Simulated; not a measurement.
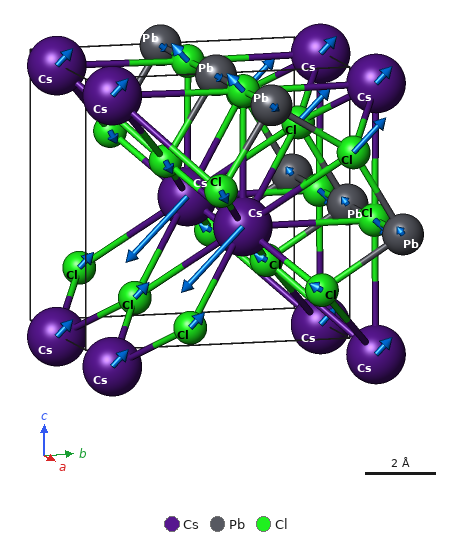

This is a relaxation of crystalline CsPbCl₃ (built on the database structure type). The starting structure is drawn; blue arrows show the displacements (the part carried along by the change of the cell is left out), 10 times their true length.

A ball-and-stick model of the cell of the calculation, repeated 2 × 1 × 1 with one cell outlined, seen slightly off an axis.

All numbers below come from DFT, PBEsol, plane waves, PAW.

The input:
```yaml
crystal:
  lattice:
    - [5.76356648, 0.0, 0.0]
    - [0.0, 5.5591321595, 5.5671969669]
    - [0.0, -5.5591321595, 5.5671969669]
  atoms:
    - { symbol: Cs, position: [0.5, 0.99498888, 0.99498888] }
    - { symbol: Cs, position: [0.5, 0.4897937, 0.4897937] }
    - { symbol: Pb, position: [0.0, 0.49343078, 0.99215007] }
    - { symbol: Pb, position: [0.0, 0.99215007, 0.49343078] }
    - { symbol: Cl, position: [0.0, 0.6845871, 0.30188506] }
    - { symbol: Cl, position: [0.5, 0.98960809, 0.4917134] }
    - { symbol: Cl, position: [0.5, 0.4917134, 0.98960809] }
    - { symbol: Cl, position: [0.0, 0.80460917, 0.80460917] }
    - { symbol: Cl, position: [0.0, 0.18523076, 0.18523076] }
    - { symbol: Cl, position: [0.0, 0.30188506, 0.6845871] }
kpoints:
  mp_grid: { grid: [4, 4, 4] }
hamiltonian:
  xc: pbesol
scf:
  occupations: { method: fermi_dirac, width: 0.03 }
relax:
  f_tol: 0.01
  cell: {}
  max_steps: 120
```

Command:
```bash
dft run input.yaml --threads 4 --pin off --max-ram 4608MiB --backend cpu --events-out ev --progress --plain --runs-dir out
```

### Atoms of which element are displaced furthest, and by how much?

Caesium: up to 0.26 Å, against 0.14 Å for chlorine.

### Describe the change and its energy.

The largest move relative to the cell is that of Cs2, 0.26 Å along [0 −1 −1]. By element the largest moves are Cs 0.26 Å, Cl 0.14 Å, Pb 0.03 Å. The volume changes by −3.3 %, with a 5.764 → 5.693 Å (−1.2 %), b = c 7.868 → 7.784 Å (−1.1 %). Some distances before and after: Cs2–Cl9 4.450 → 4.157 Å, Cs2–Cl6 3.935 → 3.656 Å, Cs2–Cl8 4.538 → 4.802 Å, Cs2–Cl6 (another image) 3.932 → 4.134 Å. Among the angles between lasting bonds that change: Pb3–Cl8–Pb4 152.1° → 146.5°, Cl8–Pb4–Cl9 179.0° → 174.9°, Cs2–Cl5–Pb4 98.3° → 102.3°. The space group stays Amm2 (No. 38). After 9 accepted moves (11 points after the start) the energy has fallen by 32.4 meV per cell of the calculation. Largest force component: 0.009 eV/Å at the start, 0.0053 eV/Å at the end. The pressure goes from −0.77 to 0.00 GPa. The line search rejected the trial step at point 8 of the run, counted from 0. The SCF was repeated once at an unchanged geometry on a basis and grid sized afresh for the cell, which shifted the energy by 0.3 meV per cell of the calculation at most. The run took 3.5 min on 4 threads of AMD EPYC (Zen 3) (shared host), peak memory 0.91 GiB.
